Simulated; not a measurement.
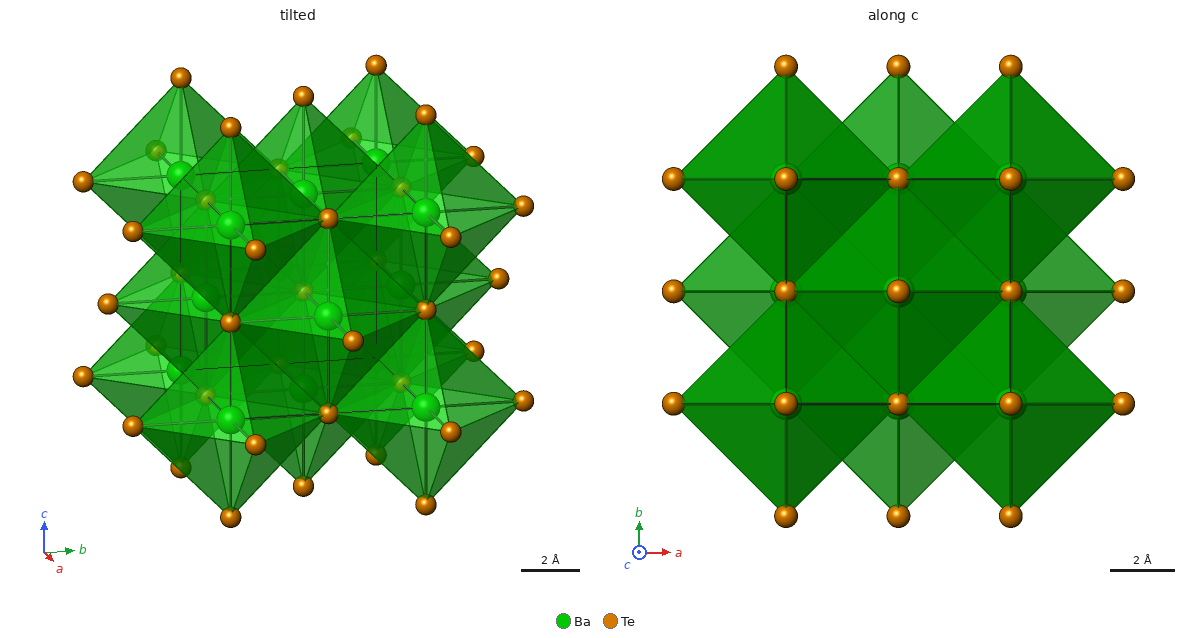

A polyhedral rendering, viewed slightly off an axis and along the c axis. One conventional unit cell is framed, with atoms on its boundary repeated. Some neighbours outside the box are added.

- The stoichiometry is BaTe.
- Space group: Fm-3m (No. 225). Lattice: face-centred cubic.
- Its structure type: rock salt (NaCl type).
- One cell contains 4 Ba, 4 Te, 8 atoms in all.
- The polyhedra are BaTe6 octahedra; they share corners and edges.
- Ba is linked to six Te in an octahedral arrangement at about 3.5 Å. The Te atoms are each bonded to six Ba in an octahedral arrangement at about 3.5 Å.
- The bonds build a three-dimensional framework.

Starting structure: a structure as deposited in the Crystallography Open Database. Earlier steps of the study may have refined or changed the cell and positions. It was run through an electronic-structure code as a DFT input.

Time and hardware: the run behind this (2 atoms in its input) took 3.9 min of wall time on 2 threads of Arm Neoverse V2, with a peak memory of 1.2 GiB. The host was shared with other jobs. The program was a development build.
